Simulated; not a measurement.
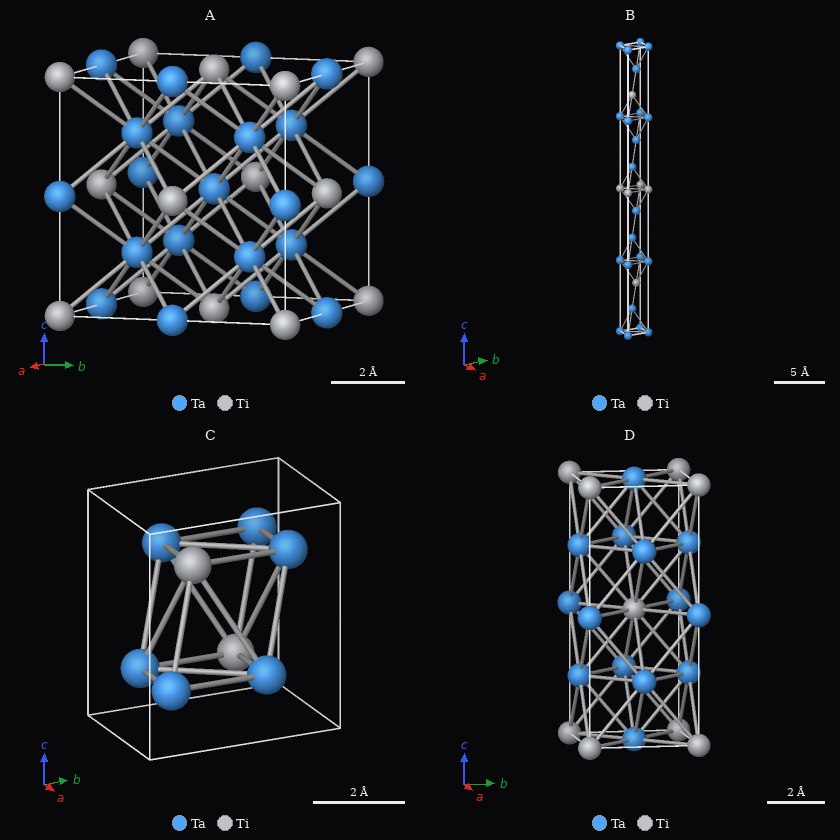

Four structures of Ta$_{3}$Ti, each relaxed to rest (conventional cells in solid outline, small ones repeated, each panel with its own scale). Method: DFT PBE, scalar-relativistic, plane waves, PAW, without spin polarisation.

### Give the type and space group of each panel.

A: D0₃ (BiF₃ or Fe₃Al type), Fm-3m; B: 12 atoms a cell on a rhombohedral (trigonal R) lattice, R-3m; C: 8 atoms a cell on a primitive hexagonal lattice, P6_3/mmc; D: 8 atoms a cell on a body-centred tetragonal lattice, I4/mmm.

### Which of these is lowest in energy, and how far above it do the others lie?

A, then D (+99 meV/atom), B (+144 meV/atom) and C (+179 meV/atom), energies at zero smearing.

### Collect the results in a table.

| panel | structure | E − E(lowest) (meV/atom) | volume (Å³/atom) | gap (eV) |
| --- | --- | --- | --- | --- |
| A | Fm-3m | 0 | 18.0 | metal |
| D | I4/mmm | 99 | 18.2 | metal |
| B | R-3m | 144 | 18.4 | metal |
| C | P6_3/mmc | 179 | 18.3 | metal |

Some of these may be structure types tried for this composition rather than known phases, and the most stable form need not be among them. Gaps are taken on the k-mesh or band path of each run.

Timing: 4 timed runs behind this (PBE cell relaxation; inputs of 4 to 8 atoms) needed 21 s to 4.8 min of wall time each, on 1 to 2 threads of Arm Neoverse V2 or Intel Xeon 6975P-C (Granite Rapids). The hosts were shared with other jobs. The program was a development build.
